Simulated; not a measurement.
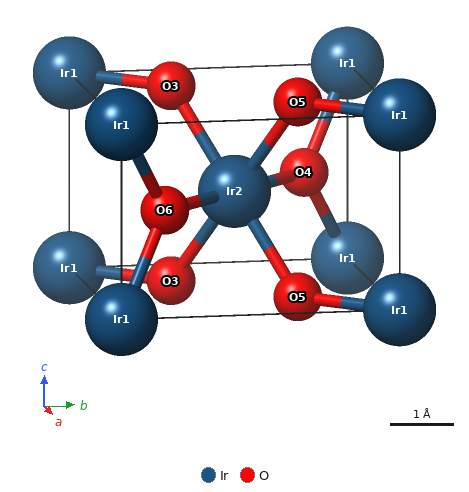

*The structure (ball-and-stick view of the cell of the calculation, seen slightly off an axis; atoms are numbered from 1 in the order of the input). An atom can appear more than once, as a periodic image.*

Near neighbours in the periodic cell (some may lie outside the picture): Ir has 6 O at 1.98 to 2.01 Å; O has 3 Ir at 1.98 to 2.01 Å.

Single-point calculation, with input and output: IrO$_{2}$

IrO$_{2}$ (P4₂/mnm, 6 atoms in the cell), computed with DFT, PBE, plane waves, PAW, spin-orbit coupling.

The structure derives from an entry of the Crystallography Open Database. The run did not end well. Figures and captions count atoms from 1; the log counts them from 0 in places.

## The input
```yaml
crystal:
  lattice:
    - [4.540303224, 0.0, 0.0]
    - [0.0, 4.540303224, 0.0]
    - [0.0, 0.0, 3.1821409618]
  atoms:
    - { symbol: Ir, position: [0.0, 0.0, 0.0], spin: 1.0, spin_axis: [0.0, 0.0, 1.0] }
    - { symbol: Ir, position: [0.5, 0.5, 0.5], spin: 1.0, spin_axis: [0.0, 0.0, 1.0] }
    - { symbol: O, position: [0.3081348955, 0.3081348955, 0.0] }
    - { symbol: O, position: [0.1918651045, 0.8081348955, 0.5] }
    - { symbol: O, position: [0.6918651045, 0.6918651045, 0.0] }
    - { symbol: O, position: [0.8081348955, 0.1918651045, 0.5] }
basis:
  ecutwfc: 420
  ecutrho_ratio: 4
kpoints:
  mp_grid: { grid: [6, 6, 10] }
hamiltonian:
  xc: pbe
scf:
  occupations: { method: gaussian, width: 0.05 }
  mixing: { algorithm: anderson, beta: 1.0, ndim: 1, preconditioner: none }
  max_iter: 100
output:
  forces: true
  stress: true
magnetization:
  noncollinear: true
  spin_orbit: true
```

Hardware: 4 threads of Arm Neoverse V2, 24 GiB of memory available, shared host.

Command:
```bash
dft run input.yaml --threads 4 --pin off --max-ram 7168MiB --backend cpu --events-out ev --progress --plain --runs-dir out
```

## The program's output
```
Warning: output.stress: scf.convergence.dr2_threshold = 1e-7 eV (the SCF's general default) is looser than the 6e-10 eV advised for a printed stress (1e-10 eV for each atom of the cell: 6). What an SCF threshold leaves in a stress goes as its square root, and in the free energy as the threshold itself, and one threshold admits the most on a small cell: of the crystals measured, under no hybrid functional and no lock of the moments, on runs that ended without the residual-converged pass, on stresses that held no estimate of that error, the worst erred by over 100 MPa in a component at 1e-7 eV an atom and by under 5 at 1e-10. Set scf.convergence.dr2_threshold to 6e-10 eV or tighter. The threshold is an SCF's pass mark: one that does not reach it within its budget of iterations ends unconverged, or closes short of it on a stop that the run arms, and scf.convergence.dr2_threshold's page says what that costs each kind of run
Engine: dft, aarch64-unknown-linux-gnu
Pseudopotentials: kind: paw_fr
Pseudopotential: Ir, paw_fr, valence charge 17, recommended cutoff 420 eV (normal), Ir.paw#standard-fr
Pseudopotential: O, paw_fr, valence charge 6, recommended cutoff 420 eV (normal), O.paw#standard-fr
Functional definition: PBE
  parameter kappa = 0.804
  parameter beta = 0.06672455060314922
  exchange = pbe_x(kappa = kappa, mu = beta*pi^2/3)
  correlation = pbe_c(beta = beta)
Crystal: 6 atoms, lattice volume = 65.598 Å³
Basis set: ecut = 420 eV, 1251 PW (Γ), exchange–correlation on 64×64×48 points (8 copies of the dense FFT grid, shifted against one another)
Bands: 70, of which v1, the nominal top of the filled ones, is band 58 counted from 1 (57 counted from 0)
Symmetry: 8 space group operations + 8 with time reversal
Magnetic group: BNS 136.501 (UNI 1161), of the structure as read, at distance tolerance 4.0e-5 Å
k-points: 60 of 360 (time reversal used)
Projection manifold: j_resolved (fully-relativistic pseudo-atomic orbitals)
Non-local potential: Ir, projectors of the file, l = 0: 3, l = 1: 4, l = 2: 4, l = 3: 2
Non-local potential: O, projectors of the file, l = 0: 2, l = 1: 4, l = 2: 2
PAW form: soft (Blöchl's): semilocal exchange-correlation on the pseudo side does not see the compensation charge
PAW one-centre angular grid: Ir, 590 points (default); XC on 64 Gauss nodes
PAW one-centre angular grid: O, 110 points (default); XC on 64 Gauss nodes
Initial density: superposition of atomic densities (chi_scale 0.1, normalization cell, long waves kept (reshape's long-wave potential 0.00 eV rms))
Starting moments: Σ|m| = 2 μB on 2 of 6 sites
Initial wavefunctions: pseudopotential atomic-orbital guess
Functional: x = pbe(κ = 0.804, μ = 0.2195149727645171), c = pbe(β = 0.06672455060314922)
SCF iter   1: F=—  HF=-26199.232779 eV  |F-HF|=—  |Δ(HF+E_count)|=         —  Δρ=9.02e-2  dr2=1.88e0  dr2_m=6.56e-1  ethr=3.10e-3  |M|=5.15e-1 ∫|m|=5.94e-1 μB  |m|>n=0.0e0 m-floor=0.0e0 τ_xc=0.0e0 mc-row=0.0e0  β_m=1.00  ⟨swp⟩=6.3  Hψ=18106  notcnv=0  defer=46
SCF iter   2: F=—  HF=-26200.502209 eV  |F-HF|=—  |Δ(HF+E_count)|=    1.27e0  Δρ=7.85e-2  dr2=5.08e0  dr2_m=1.47e-2  ethr=3.10e-3  |M|=2.96e-1 ∫|m|=3.21e-1 μB  |m|>n=0.0e0 m-floor=0.0e0 τ_xc=1.3e-3 mc-row=0.0e0  β_m=1.00  ⟨swp⟩=3.0  Hψ=9277  notcnv=0  defer=238
SCF iter   3: F=—  HF=-26210.607816 eV  |F-HF|=—  |Δ(HF+E_count)|=    1.01e1  Δρ=2.84e-1  dr2=6.09e1  dr2_m=8.43e-3  ethr=3.10e-3  |M|=2.11e-1 ∫|m|=2.18e-1 μB  |m|>n=0.0e0 m-floor=0.0e0 τ_xc=4.4e-4 mc-row=0.0e0  β_m=1.00  ⟨swp⟩=3.2  Hψ=10743  notcnv=0  defer=258
SCF iter   4: F=—  HF=-26320.828609 eV  |F-HF|=—  |Δ(HF+E_count)|=    1.10e2  Δρ=7.85e-1  dr2=4.28e2  dr2_m=7.25e-3  ethr=3.10e-3  |M|=6.29e-2 ∫|m|=6.78e-2 μB  |m|>n=0.0e0 m-floor=0.0e0 τ_xc=9.4e-5 mc-row=0.0e0  β_m=1.00  ⟨swp⟩=6.5  Hψ=15644  notcnv=0  defer=320
SCF iter   5: F=—  HF=-26865.294001 eV  |F-HF|=—  |Δ(HF+E_count)|=    5.44e2  Δρ=1.55e0  dr2=1.74e3  dr2_m=4.11e-4  ethr=3.10e-3  |M|=1.70e-2 ∫|m|=1.78e-2 μB  |m|>n=0.0e0 m-floor=0.0e0 τ_xc=1.2e-5 mc-row=0.0e0  β_m=1.00  ⟨swp⟩=13.0  Hψ=32468  notcnv=0  defer=290
SCF iter   6: F=—  HF=-27922.033558 eV  |F-HF|=—  |Δ(HF+E_count)|=    1.06e3  Δρ=2.35e0  dr2=3.85e3  dr2_m=9.16e-6  ethr=3.10e-3  |M|=8.10e-3 ∫|m|=8.17e-3 μB  |m|>n=0.0e0 m-floor=0.0e0 τ_xc=1.2e-6 mc-row=0.0e0  β_m=1.00  ⟨swp⟩=15.2  Hψ=54307  notcnv=0  defer=281
SCF iter   7: F=—  HF=-29302.102296 eV  |F-HF|=—  |Δ(HF+E_count)|=    1.38e3  Δρ=3.01e0  dr2=6.84e3  dr2_m=1.87e-4  ethr=3.10e-3  |M|=1.65e-2 ∫|m|=2.43e-2 μB  |m|>n=0.0e0 m-floor=0.0e0 τ_xc=3.6e-7 mc-row=0.0e0  β_m=1.00  ⟨swp⟩=30.5  Hψ=89096  notcnv=0  defer=487
SCF iter   8: F=—  HF=-31047.674016 eV  |F-HF|=—  |Δ(HF+E_count)|=    1.75e3  Δρ=3.55e0  dr2=1.00e4  dr2_m=1.91e-4  ethr=3.10e-3  |M|=7.72e-4 ∫|m|=1.59e-3 μB  |m|>n=0.0e0 m-floor=0.0e0 τ_xc=3.2e-5 mc-row=0.0e0  β_m=1.00  ⟨swp⟩=18.7  Hψ=80244  notcnv=0  defer=172
SCF iter   9: F=—  HF=-32414.920523 eV  |F-HF|=—  |Δ(HF+E_count)|=    1.37e3  Δρ=3.96e0  dr2=1.24e4  dr2_m=8.68e-5  ethr=3.10e-3  |M|=6.62e-3 ∫|m|=1.50e-2 μB  |m|>n=0.0e0 m-floor=0.0e0 τ_xc=1.3e-7 mc-row=0.0e0  β_m=1.00  ⟨swp⟩=28.6  Hψ=108554  notcnv=0  defer=497
SCF iter  10: F=—  HF=-33298.798933 eV  |F-HF|=—  |Δ(HF+E_count)|=    8.84e2  Δρ=3.97e0  dr2=1.25e4  dr2_m=8.69e-5  ethr=3.10e-3  |M|=1.35e-4 ∫|m|=1.56e-3 μB  |m|>n=0.0e0 m-floor=0.0e0 τ_xc=2.5e-5 mc-row=0.0e0  β_m=1.00  ⟨swp⟩=20.6  Hψ=91424  notcnv=1  defer=218
SCF iter  11: F=—  HF=-32560.253540 eV  |F-HF|=—  |Δ(HF+E_count)|=    7.39e2  Δρ=3.98e0  dr2=1.25e4  dr2_m=1.45e-4  ethr=3.10e-3  |M|=2.97e-4 ∫|m|=1.83e-2 μB  |m|>n=0.0e0 m-floor=0.0e0 τ_xc=1.5e-7 mc-row=0.0e0  β_m=1.00  ⟨swp⟩=26.9  Hψ=107218  notcnv=0  defer=522
SCF iter  12: F=—  HF=-33327.528929 eV  |F-HF|=—  |Δ(HF+E_count)|=    7.67e2  Δρ=3.98e0  dr2=1.25e4  dr2_m=1.45e-4  ethr=3.10e-3  |M|=9.20e-4 ∫|m|=1.80e-3 μB  |m|>n=0.0e0 m-floor=0.0e0 τ_xc=4.7e-5 mc-row=0.0e0  β_m=1.00  ⟨swp⟩=19.8  Hψ=90519  notcnv=0  defer=205
```

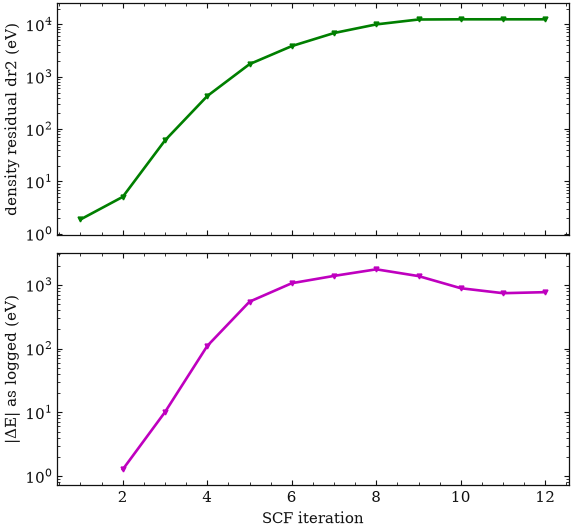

*Convergence of the self-consistent field: density residual dr2 and size of the energy change against the SCF iteration.*

The run ended after 12 iterations.

## What the run reported

```csv
quantity,value
outcome,stopped at the time limit
space group (tolerance 0.01 Å),P4₂/mnm (136)
wall time,2.2 min (CPU time 8.5 min)
peak memory,0.91 GiB
```

The input was spoiled on purpose: mixing far too strong (`scf.mixing`). Undamped mixing lets the charge slosh. The run was cut off by its time limit, so the output is incomplete. Warnings of the run: the SCF threshold is looser than advised for the printed stress.
